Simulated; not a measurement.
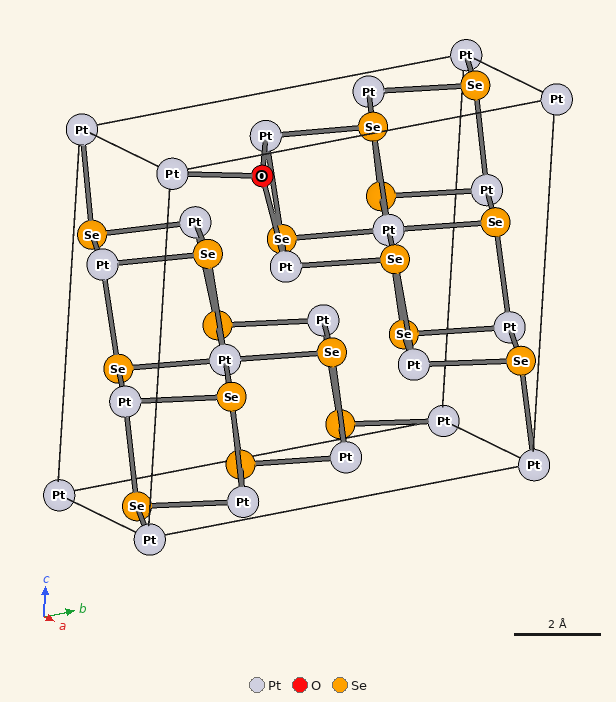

Fig. 1: The starting structure (ball-and-stick view of the cell of the calculation, seen slightly off an axis). An atom can appear more than once, as a periodic image. Near neighbours in the periodic cell (some may lie outside the picture): Pt has 6 Se at 2.52 to 2.56 Å; Pt has 1 O at 2.21 to 2.24 Å and 5 Se at 2.47 to 2.59 Å; O has 3 Pt at 2.21 to 2.24 Å; Se has 3 Pt at 2.47 to 2.59 Å.

**Run report: Pt$_{9}$Se$_{17}$O (charge +1), geometry relaxation (part 1 of 3)**

- system: Pt$_{9}$Se$_{17}$O (defect cell, 27 atoms in the cell, total charge +1)
- method: DFT PBE, scalar-relativistic, plane waves, PAW, spin-polarised

The structure derives from a Materials Project entry. It belongs to a series of runs on one base structure; here: O on a Se site (d), charge +1, atoms relaxed at the host's cell.

The input:
```yaml
crystal:
  lattice:
    - [5.6273392566, 3.2489458346, -6.5013332725]
    - [0.0, -6.4978916692, -6.5013332725]
    - [-5.6273392566, 3.2489458346, -6.5013332725]
  atoms:
    - { symbol: Pt, position: [0.3385638786, 0.6707290083, 0.0047727415] }
    - { symbol: Pt, position: [0.3385644573, 0.3366855098, 0.3388108283] }
    - { symbol: Pt, position: [0.6673951738, 0.6650946139, 0.6676489206] }
    - { symbol: Pt, position: [0.0045246861, 0.6707300951, 0.3388131679] }
    - { symbol: Pt, position: [0.6741780099, 0.3246922628, -0.0058938277], spin: 0.25 }
    - { symbol: Pt, position: [0.3329183045, 0.9995717175, 0.6676529014] }
    - { symbol: Pt, position: [0.6674046831, -0.0004287222, 0.3331734585] }
    - { symbol: Pt, position: [-0.0055145904, 0.3201503349, 0.6769038279], spin: 0.25 }
    - { symbol: Pt, position: [-0.0078560774, 0.006798859, -0.0059715738], spin: 0.25 }
    - { symbol: O, position: [0.9304517101, 0.2588716463, 0.9292229382], spin: 0.25 }
    - { symbol: Se, position: [0.9551428176, 0.9641076179, 0.2837959809] }
    - { symbol: Se, position: [0.2835439932, 0.2873087138, 0.6321887754] }
    - { symbol: Se, position: [0.6319399201, 0.2873069971, 0.283788905] }
    - { symbol: Se, position: [0.2835456952, 0.9641062235, 0.9553903917] }
    - { symbol: Se, position: [0.9551323487, 0.6157139334, 0.6321885473] }
    - { symbol: Se, position: [0.2950385807, 0.6271972909, 0.2952858805] }
    - { symbol: Se, position: [0.6237875981, 0.9559634723, 0.6240433911] }
    - { symbol: Se, position: [0.6319381107, 0.6157061659, 0.9553834684] }
    - { symbol: Se, position: [0.0496256637, 0.3817917359, 0.3895067424] }
    - { symbol: Se, position: [0.043592021, 0.0380977968, 0.7061775629] }
    - { symbol: Se, position: [0.389256796, 0.3817869853, 0.0498666539] }
    - { symbol: Se, position: [0.7059260793, 0.3757673216, 0.706168333] }
    - { symbol: Se, position: [0.3782824611, 0.0471268113, 0.3785305011] }
    - { symbol: Se, position: [0.049624846, 0.7214328285, 0.0498715962] }
    - { symbol: Se, position: [0.3782711684, 0.7104491198, 0.7152123985] }
    - { symbol: Se, position: [0.7059294535, 0.0380909182, 0.0438457244] }
    - { symbol: Se, position: [0.7149640335, 0.7104497323, 0.3785281583] }
  host:
    lattice:
      - [3.7515595044, 0.0, 0.0]
      - [-1.8757797522, 3.2489458346, 0.0]
      - [0.0, 0.0, 6.5013332725]
    atoms:
      - { symbol: Pt, position: [0.0, 0.0, 0.0] }
      - { symbol: Se, position: [0.6666666667, 0.3333333333, 0.7990307687] }
      - { symbol: Se, position: [0.3333333333, 0.6666666667, 0.2009692313] }
total_charge: 1
basis:
  ecutwfc: 420
  xc_grid: 2
kpoints:
  mp_grid: { grid: [2, 2, 2], shift: [0.5, 0.5, 0.5] }
hamiltonian:
  xc: pbe
scf:
  occupations: { method: gaussian, width: 0.01 }
output:
  forces: true
  stress: false
  eigenvalues: true
  populations: true
  charged_corrections:
    defect_position: [0.95587863, 0.28921197, 0.95587863]
    epsilon: [[17.6831, 0.0, 0.0], [0.0, 17.6831, 0.0], [0.0, 0.0, 5.238]]
  write_density: true
  write_potential: true
  elf: true
  volumetric_format: npy
magnetization:
  spin_polarized: true
relax:
  adjacent_minimum: "off"
  f_tol: 0.025
  max_steps: 45
```

Run on 4 threads of Arm Neoverse V1, 24 GiB of memory available, shared host.

Launched with:
```bash
dft run input.yaml --threads 4 --pin off --max-ram 10240MiB --backend cpu --events-out ev --progress --plain --runs-dir out
```

What the program printed:
```
Engine: dft, aarch64-unknown-linux-gnu
Pseudopotentials: kind: paw
Pseudopotential: Pt, paw, valence charge 18, recommended cutoff 420 eV (normal), Pt.paw
Pseudopotential: O, paw, valence charge 6, recommended cutoff 420 eV (normal), O.paw
Pseudopotential: Se, paw, valence charge 16, recommended cutoff 420 eV (normal), Se.paw
Functional definition: PBE
  parameter kappa = 0.804
  parameter beta = 0.06672455060314922
  exchange = pbe_x(kappa = kappa, mu = beta*pi^2/3)
  correlation = pbe_c(beta = beta)
Crystal: 27 atoms, lattice volume = 713.180 Å³
Basis set: ecut = 420 eV, 14013 PW (Γ), exchange–correlation on 128×128×128 points (8 copies of the dense FFT grid, shifted against one another)
Bands: 264, of which v1, the nominal top of the filled ones, is band 220 counted from 1 (219 counted from 0)
Symmetry: 1 space group operations
Space group: P1 (ITA 1), of the structure as read, at distance tolerance 8.9e-5 Å
Magnetic group: BNS 1.1 (UNI 1), of the structure as read, at distance tolerance 8.9e-5 Å
k-points: 4 of 8 (time reversal used)
Non-local potential: Pt, projectors of the file, l = 0: 3, l = 1: 2, l = 2: 2, l = 3: 1
Non-local potential: O, projectors of the file, l = 0: 2, l = 1: 2, l = 2: 1
Non-local potential: Se, projectors of the file, l = 0: 2, l = 1: 2, l = 2: 3, l = 3: 1
PAW form: soft (Blöchl's): semilocal exchange-correlation on the pseudo side does not see the compensation charge
PAW one-centre angular grid: Pt, 590 points (default); XC on 64 Gauss nodes
PAW one-centre angular grid: O, 110 points (default); XC on 64 Gauss nodes
PAW one-centre angular grid: Se, 590 points (default); XC on 64 Gauss nodes
Initial density: superposition of atomic densities (chi_scale 0.1, normalization cell, long waves kept (reshape's long-wave potential 0.35 eV rms))
Starting moments: Σ|m| = 1 μB on 4 of 27 sites
Initial wavefunctions: pseudopotential atomic-orbital guess
Functional: x = pbe(κ = 0.804, μ = 0.2195149727645171), c = pbe(β = 0.06672455060314922)
SCF iter   1: F=—  HF=-206269.049498 eV  |F-HF|=—  |Δ(HF+E_count)|=         —  Δρ=3.56e-2 (↑3.32e-2 ↓3.56e-2)  dr2=3.94e1  dr2_m=2.65e-1  M=1.000 μB ∫|m|=1.089 μB  β_m=0.30  ethr=3.10e-3  ⟨swp⟩=6.0  Hψ=7185  notcnv=0  defer=114
Mixer restart at iter 1: flushing history
preconditioner: auto → Resta (q_TF=auto, 2.516 Å⁻¹)  ε∞=5.2  [insulator: Δε(μ)=0.194 eV  Ē_g=9.535 eV  σ=0.010 eV  W_gap=1.00  n_scr=196 (ndim 8)  ℏωp=19.5 eV  f_vac=0.230  D(μ)=0.00/eV (n_scr^D=0)  ε∞_Penn≈5.2]
spin=Collinear: Resta preconditioning applied to the charge; magnetization (m = ρ↑ − ρ↓) channel mixes plain (no charge-response kernel on spin).
SCF iter   2: F=—  HF=-206264.775793 eV  |F-HF|=—  |Δ(HF+E_count)|=    4.27e0  Δρ=1.86e-2 (↑1.77e-2 ↓1.86e-2)  dr2=8.87e0  dr2_m=1.55e-1  M=0.995 μB ∫|m|=1.048 μB  β_m=0.40  ethr=3.10e-3  ⟨swp⟩=2.5  Hψ=3300  notcnv=0  defer=280
SCF iter   3: F=—  HF=-206263.784041 eV  |F-HF|=—  |Δ(HF+E_count)|=   9.92e-1  Δρ=9.33e-3 (↑8.44e-3 ↓9.33e-3)  dr2=1.18e0  dr2_m=2.31e-2  M=0.500 μB ∫|m|=0.769 μB  β_m=0.54  ethr=2.02e-3  ⟨swp⟩=2.8  Hψ=2882  notcnv=0  defer=297
SCF iter   4: F=—  HF=-206264.375722 eV  |F-HF|=—  |Δ(HF+E_count)|=   5.92e-1  Δρ=5.80e-3 (↑3.81e-3 ↓5.80e-3)  dr2=4.25e-1  dr2_m=3.85e-2  M=0.500 μB ∫|m|=0.703 μB  β_m=0.77  ethr=2.69e-4  ⟨swp⟩=2.0  Hψ=3119  notcnv=0  defer=297
SCF iter   5: F=—  HF=-206264.585585 eV  |F-HF|=—  |Δ(HF+E_count)|=   2.10e-1  Δρ=2.03e-3 (↑1.44e-3 ↓2.03e-3)  dr2=7.65e-2  dr2_m=1.12e-2  M=0.500 μB ∫|m|=0.643 μB  β_m=0.89  ethr=9.67e-5  ⟨swp⟩=3.0  Hψ=3185  notcnv=0  defer=288
SCF iter   6: F=—  HF=-206264.589818 eV  |F-HF|=—  |Δ(HF+E_count)|=         —  Δρ=1.01e-3 (↑1.01e-3 ↓6.14e-4)  dr2=2.29e-2  dr2_m=2.22e-3  M=0.500 μB ∫|m|=0.604 μB  β_m=0.89  ethr=1.74e-5  ⟨swp⟩=2.9  Hψ=3649  notcnv=0  defer=288
Mixer restart at iter 6: flushing history
SCF iter   7: F=—  HF=-206264.596164 eV  |F-HF|=—  |Δ(HF+E_count)|=   6.35e-3  Δρ=6.81e-4 (↑5.70e-4 ↓6.81e-4)  dr2=2.49e-2  dr2_m=4.62e-4  M=0.500 μB ∫|m|=0.591 μB  β_m=0.70  ethr=5.21e-6  ⟨swp⟩=2.6  Hψ=3582  notcnv=0  defer=288
SCF iter   8: F=—  HF=-206264.590089 eV  |F-HF|=—  |Δ(HF+E_count)|=   6.07e-3  Δρ=2.59e-4 (↑2.59e-4 ↓2.31e-4)  dr2=8.15e-4  dr2_m=3.01e-4  M=0.500 μB ∫|m|=0.591 μB  β_m=0.85  ethr=5.21e-6  ⟨swp⟩=2.0  Hψ=3528  notcnv=0  defer=288
SCF iter   9: F=—  HF=-206264.591118 eV  |F-HF|=—  |Δ(HF+E_count)|=   1.03e-3  Δρ=9.82e-5 (↑9.82e-5 ↓6.82e-5)  dr2=2.36e-4  dr2_m=1.83e-5  M=0.500 μB ∫|m|=0.585 μB  β_m=0.75  ethr=1.86e-7  ⟨swp⟩=2.0  Hψ=3613  notcnv=0  defer=288
SCF iter  10: F=—  HF=-206264.591147 eV  |F-HF|=—  |Δ(HF+E_count)|=   2.95e-5  Δρ=3.10e-5 (↑2.69e-5 ↓3.10e-5)  dr2=4.72e-5  dr2_m=4.85e-7  M=0.500 μB ∫|m|=0.584 μB  β_m=0.71  ethr=5.37e-8  ⟨swp⟩=2.0  Hψ=3581  notcnv=0  defer=288
SCF iter  11: F=—  HF=-206264.591163 eV  |F-HF|=—  |Δ(HF+E_count)|=   1.59e-5  Δρ=1.28e-5 (↑1.28e-5 ↓1.20e-5)  dr2=8.88e-6  dr2_m=5.66e-8  M=0.500 μB ∫|m|=0.583 μB  β_m=0.76  ethr=1.07e-8  ⟨swp⟩=2.0  Hψ=2792  notcnv=0  defer=288
SCF iter  12: F=-206264.591169 eV  HF=-206264.591170 eV  |F-HF|=7.38e-7  |Δ(HF+E_count)|=   6.77e-6  Δρ=9.62e-6 (↑6.52e-6 ↓9.62e-6)  dr2=2.28e-6  dr2_m=2.49e-8  M=0.500 μB ∫|m|=0.583 μB  ethr=2.02e-9  ⟨swp⟩=15.2  Hψ=17482  notcnv=0
SCF 1 converged in 12 iterations: F = -206264.591169 eV  dr2 = 2.28e-6
  greatest PAW one-centre occupation: 1.000 electrons in one spin orbital (limit 2), on the Pt atom at site 5 (counted from 0), in its partial waves of l = 0
relax step   1: F+E_penalty+E_count = -206264.59116936 eV  Δ(F+E_penalty+E_count) = +0.000e0 eV  max|allowed force component| = 6.609e-1 eV/Å  Δτ_max = 0.0000 Å  (12 SCF iters, dr2 threshold 1.56e-5 eV, accepted)
Initial density: handed on by an earlier stage of this run
Starting moments: Σ|m| = 1 μB on 4 of 27 sites; this step starts from the density that it was given
Initial wavefunctions: those handed on with the density
iter 1 solved again at ethr=1.28e-5 eV; its pass at ethr=3.10e-3 eV (dr2=5.60e-2 eV) is discarded
SCF iter   1: F=—  HF=-206264.588645 eV  |F-HF|=—  |Δ(HF+E_count)|=         —  Δρ=3.05e-3 (↑3.05e-3 ↓2.92e-3)  dr2=5.59e-2  dr2_m=1.01e-3  M=0.500 μB ∫|m|=0.586 μB  β_m=0.65  ethr=1.28e-5  ⟨swp⟩=2.0  Hψ=6264  notcnv=0  defer=276
preconditioner: auto → Resta (q_TF=auto, 2.516 Å⁻¹)  ε∞=5.1  [insulator: Δε(μ)=0.041 eV  Ē_g=9.617 eV  σ=0.010 eV  W_gap=0.63  n_scr=196 (ndim 8)  ℏωp=19.5 eV  f_vac=0.262  D(μ)=38.26/eV (n_scr^D=396)  ε∞_Penn≈5.1]
spin=Collinear: Resta preconditioning applied to the charge; magnetization (m = ρ↑ − ρ↓) channel mixes plain (no charge-response kernel on spin).
SCF iter   2: F=—  HF=-206264.586746 eV  |F-HF|=—  |Δ(HF+E_count)|=   1.90e-3  Δρ=1.14e-3 (↑1.14e-3 ↓1.10e-3)  dr2=7.94e-3  dr2_m=1.68e-4  M=0.500 μB ∫|m|=0.585 μB  β_m=0.62  ethr=1.27e-5  ⟨swp⟩=2.0  Hψ=3332  notcnv=0  defer=276
SCF iter   3: F=—  HF=-206264.587331 eV  |F-HF|=—  |Δ(HF+E_count)|=   5.85e-4  Δρ=2.72e-4 (↑2.64e-4 ↓2.72e-4)  dr2=1.79e-3  dr2_m=1.38e-5  M=0.500 μB ∫|m|=0.584 μB  β_m=0.61  ethr=1.81e-6  ⟨swp⟩=2.0  Hψ=3852  notcnv=0  defer=276
SCF iter   4: F=—  HF=-206264.587262 eV  |F-HF|=—  |Δ(HF+E_count)|=   6.82e-5  Δρ=7.99e-5 (↑7.56e-5 ↓7.99e-5)  dr2=1.71e-4  dr2_m=1.39e-6  M=0.500 μB ∫|m|=0.584 μB  β_m=0.71  ethr=4.08e-7  ⟨swp⟩=2.0  Hψ=3301  notcnv=0  defer=276
SCF iter   5: F=—  HF=-206264.587296 eV  |F-HF|=—  |Δ(HF+E_count)|=   3.32e-5  Δρ=3.43e-5 (↑3.43e-5 ↓3.15e-5)  dr2=4.15e-5  dr2_m=1.11e-7  M=0.500 μB ∫|m|=0.584 μB  β_m=0.70  ethr=3.89e-8  ⟨swp⟩=2.0  Hψ=2806  notcnv=0  defer=276
SCF iter   6: F=—  HF=-206264.587302 eV  |F-HF|=—  |Δ(HF+E_count)|=   6.01e-6  Δρ=1.33e-5 (↑1.21e-5 ↓1.33e-5)  dr2=6.74e-6  dr2_m=1.91e-8  M=0.500 μB ∫|m|=0.584 μB  β_m=0.74  ethr=9.45e-9  ⟨swp⟩=2.0  Hψ=3773  notcnv=0  defer=276
SCF iter   7: F=-206264.587303 eV  HF=-206264.587304 eV  |F-HF|=1.03e-6  |Δ(HF+E_count)|=   2.34e-6  Δρ=7.06e-6 (↑7.06e-6 ↓7.02e-6)  dr2=2.58e-6  dr2_m=1.09e-8  M=0.500 μB ∫|m|=0.584 μB  ethr=1.54e-9  ⟨swp⟩=13.0  Hψ=16192  notcnv=0
SCF 2 converged in 7 iterations: F = -206264.587303 eV  dr2 = 2.58e-6
  greatest PAW one-centre occupation: 1.000 electrons in one spin orbital (limit 2), on the Pt atom at site 2 (counted from 0), in its partial waves of l = 0
relax step   2: F+E_penalty+E_count = -206264.58730288 eV  Δ(F+E_penalty+E_count) = +3.866e-3 eV  max|allowed force component| = 4.586e-1 eV/Å  Δτ_max = 0.0764 Å  (7 SCF iters, dr2 threshold 2.73e-5 eV, rejected (line search))
SCF iter   1: F=—  HF=-206264.620501 eV  |F-HF|=—  |Δ(HF+E_count)|=         —  Δρ=1.71e-3 (↑1.71e-3 ↓1.67e-3)  dr2=2.23e-2  dr2_m=2.38e-4  M=0.500 μB ∫|m|=0.584 μB  β_m=0.65  ethr=5.20e-5  ⟨swp⟩=3.0  Hψ=4219  notcnv=0  defer=276
preconditioner: auto → Resta (q_TF=auto, 2.516 Å⁻¹)  ε∞=5.1  [insulator: Δε(μ)=0.042 eV  Ē_g=9.591 eV  σ=0.010 eV  W_gap=0.66  n_scr=196 (ndim 8)  ℏωp=19.5 eV  f_vac=0.259  D(μ)=38.56/eV (n_scr^D=396)  ε∞_Penn≈5.1]
spin=Collinear: Resta preconditioning applied to the charge; magnetization (m = ρ↑ − ρ↓) channel mixes plain (no charge-response kernel on spin).
SCF iter   2: F=—  HF=-206264.619770 eV  |F-HF|=—  |Δ(HF+E_count)|=   7.30e-4  Δρ=6.46e-4 (↑6.46e-4 ↓6.30e-4)  dr2=3.24e-3  dr2_m=3.89e-5  M=0.500 μB ∫|m|=0.584 μB  β_m=0.59  ethr=5.08e-6  ⟨swp⟩=2.0  Hψ=3300  notcnv=0  defer=276
SCF iter   3: F=—  HF=-206264.619731 eV  |F-HF|=—  |Δ(HF+E_count)|=   3.95e-5  Δρ=2.59e-4 (↑2.59e-4 ↓2.58e-4)  dr2=8.09e-4  dr2_m=7.68e-6  M=0.500 μB ∫|m|=0.584 μB  β_m=0.67  ethr=7.39e-7  ⟨swp⟩=2.0  Hψ=3690  notcnv=0  defer=276
SCF iter   4: F=—  HF=-206264.619736 eV  |F-HF|=—  |Δ(HF+E_count)|=   4.95e-6  Δρ=4.03e-5 (↑3.93e-5 ↓4.03e-5)  dr2=5.01e-5  dr2_m=2.21e-7  M=0.500 μB ∫|m|=0.584 μB  β_m=0.72  ethr=1.84e-7  ⟨swp⟩=2.2  Hψ=3372  notcnv=0  defer=276
SCF iter   5: F=—  HF=-206264.619743 eV  |F-HF|=—  |Δ(HF+E_count)|=   6.95e-6  Δρ=1.94e-5 (↑1.94e-5 ↓1.87e-5)  dr2=1.46e-5  dr2_m=3.49e-8  M=0.500 μB ∫|m|=0.584 μB  β_m=0.72  ethr=1.14e-8  ⟨swp⟩=2.0  Hψ=3079  notcnv=0  defer=276
SCF iter   6: F=—  HF=-206264.619744 eV  |F-HF|=—  |Δ(HF+E_count)|=   1.17e-6  Δρ=7.89e-6 (↑7.29e-6 ↓7.89e-6)  dr2=2.50e-6  dr2_m=7.01e-9  M=0.500 μB ∫|m|=0.584 μB  β_m=0.72  ethr=3.33e-9  ⟨swp⟩=2.0  Hψ=3721  notcnv=0  defer=276
SCF iter   7: F=—  HF=-206264.619744 eV  |F-HF|=—  |Δ(HF+E_count)|=   4.51e-7  Δρ=3.03e-6 (↑3.03e-6 ↓2.81e-6)  dr2=3.41e-7  dr2_m=1.33e-9  M=0.500 μB ∫|m|=0.584 μB  β_m=0.77  ethr=5.70e-10  ⟨swp⟩=2.0  Hψ=3321  notcnv=0  defer=276
SCF iter   8: F=—  HF=-206264.619745 eV  |F-HF|=—  |Δ(HF+E_count)|=   2.57e-7  Δρ=1.19e-6 (↑1.19e-6 ↓1.17e-6)  dr2=7.82e-8  dr2_m=2.04e-10  M=0.500 μB ∫|m|=0.584 μB  β_m=0.78  ethr=7.76e-11  ⟨swp⟩=2.0  Hψ=3581  notcnv=0  defer=276
SCF iter   9: F=-206264.619745 eV  HF=-206264.619745 eV  |F-HF|=4.22e-8  |Δ(HF+E_count)|=   6.80e-8  Δρ=1.06e-6 (↑1.05e-6 ↓1.06e-6)  dr2=6.96e-8  dr2_m=2.28e-11  M=0.500 μB ∫|m|=0.584 μB  ethr=1.78e-11  ⟨swp⟩=13.0  Hψ=14253  notcnv=0
SCF 3 converged in 9 iterations: F = -206264.619745 eV  dr2 = 6.96e-8
  greatest PAW one-centre occupation: 1.000 electrons in one spin orbital (limit 2), on the Pt atom at site 6 (counted from 0), in its partial waves of l = 0
relax step   3: F+E_penalty+E_count = -206264.61974475 eV  Δ(F+E_penalty+E_count) = -2.858e-2 eV  max|allowed force component| = 1.571e-2 eV/Å  Δτ_max = 0.0376 Å  (9 SCF iters, accepted)
```

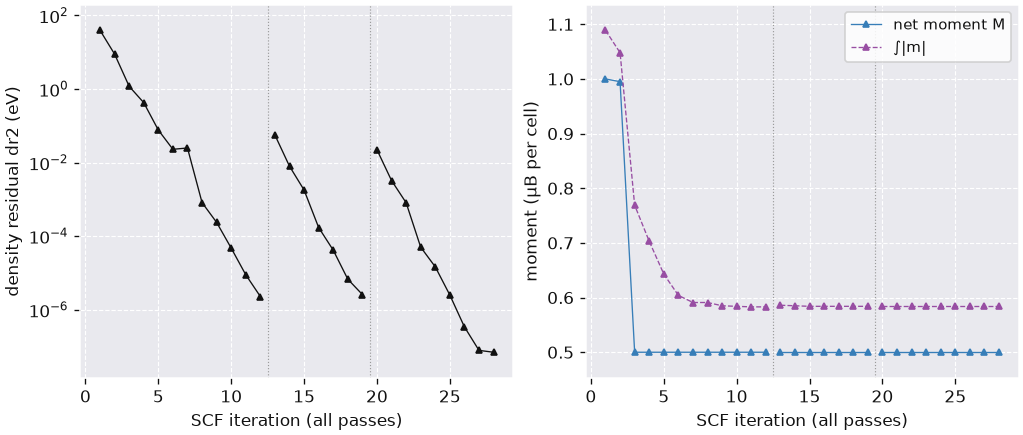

Fig. 2: Convergence of the self-consistent field: density residual dr2 and magnetic moment against the SCF iteration. The dotted lines part the SCF passes of the relaxation: geometry steps, rejected trials and re-solves on a re-selected basis. The passes take 12, 7 and 9 iterations. The net moment goes from 1.0 to 0.5 μB per cell.

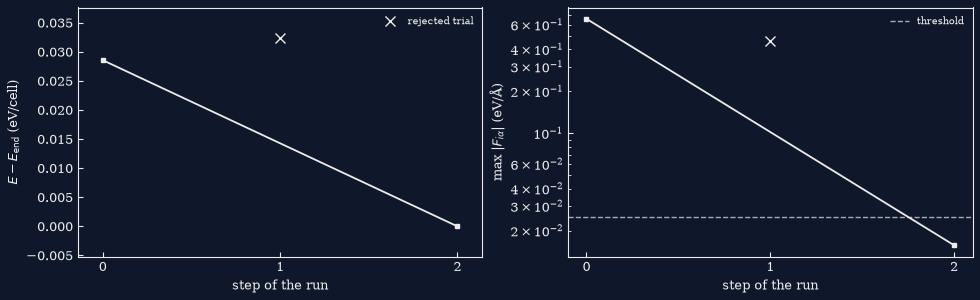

Fig. 3: Progress of the relaxation, step by step (the first geometry is step 0 here and step 1 in the log).

Cost: the PBE relaxation behind this (27 atoms in its input) took 6.6 min of wall time on 4 threads of Arm Neoverse V1. The machine was shared, so the time is rough. The program was a development build.
